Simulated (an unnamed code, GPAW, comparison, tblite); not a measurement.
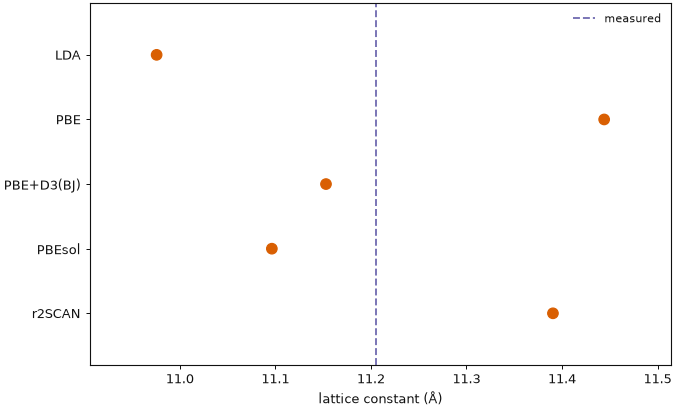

**Figure.** Lattice constant a (Pnma, standard setting) by several levels of theory beside the measured value for SnS (orthorhombic layered), space group Pnma (No. 62).

The measurement: powder XRD, Rietveld refinement; nano/micro-plates from aqueous precipitation.

Settings: LDA: 420 eV, k mesh 4×8×6, own relaxed cell; PBE: 420 eV, k mesh 4×8×6, own relaxed cell; PBE+D3(BJ): 420 eV, k mesh 4×8×6, own relaxed cell; PBEsol: 420 eV, k mesh 4×8×6, own relaxed cell; r2SCAN: 500 eV, k mesh 2×6×6, own relaxed cell.

The measured value is 11.2052 ± 0.0004 Å. Nearest: PBE+D3(BJ). From nearest to farthest: PBE+D3(BJ) 11.15 (−0.5 %); PBEsol 11.10 (−1.0 %); r2SCAN 11.39 (+1.7 %); LDA 10.98 (−2.0 %); PBE 11.44 (+2.1 %) (values in Å). The measurement lies within the span of the levels: LDA falls short and PBE overshoots, the usual pattern of over- and underbinding.

Method: density functional and related methods for the ideal system with static nuclei, beside a published experiment (unnamed code).

Keep in mind: about the measurement and the calculation: same quantity in the same Pnma setting; measured cell presumably at room temperature, computed static.

Notes kept with the whole set of runs made for this paper; some concern runs or levels that aren't shown here:
- values of PBEsol for dielectric response are left out as unreliable at these settings
- Levels with a program named in square brackets are cheap methods (force fields, semi-empirical and tight-binding models, small bases), run as shipped; force fields were fitted by their makers to measured properties of such substances, so their agreement is no prediction.
- The r2SCAN run 'dielectric' ended as timeout.
- The G0W0 gaps come from finite sums over empty bands, soft PAW datasets and a coarse mesh; such runs are often more than 5 % from the converged G0W0 value.
- Functionals with unscreened exact exchange ran on a coarse mesh, on which their gaps converge slowly.
- Levels not marked +SOC leave out spin-orbit coupling, which matters for the bands of elements this heavy.
- Finished on this crystal but giving none of the quantities compared: G0W0 on PBE, PBEsol+SOC.
- A G0W0 on PBE run 'gw' ended as timeout; a repeat with other settings finished and is the one used.
- A PBE+SOC run 'band edges over the zone' ended as timeout; a repeat with other settings finished and is the one used.

Timing: 14 of the runs behind this, on 1 to 8 threads of various AMD EPYC, Arm Neoverse and Intel Xeon processors. Of these: PBE band structure in the unnamed code, 4.5 s on 8 threads; r2SCAN single point in the unnamed code, 4.8 s on 8 threads; r2SCAN relaxation in the unnamed code, 26 s on 8 threads; PBE cell relaxation in the unnamed code, 50 s on 4 threads; LDA cell relaxation in the unnamed code, 55 s on 4 threads; PBE+D3(BJ) cell relaxation in the unnamed code, 65 s on 4 threads. The times give a sense of scale, and aren't a controlled comparison. The hosts were shared, and the unnamed code was a development build.
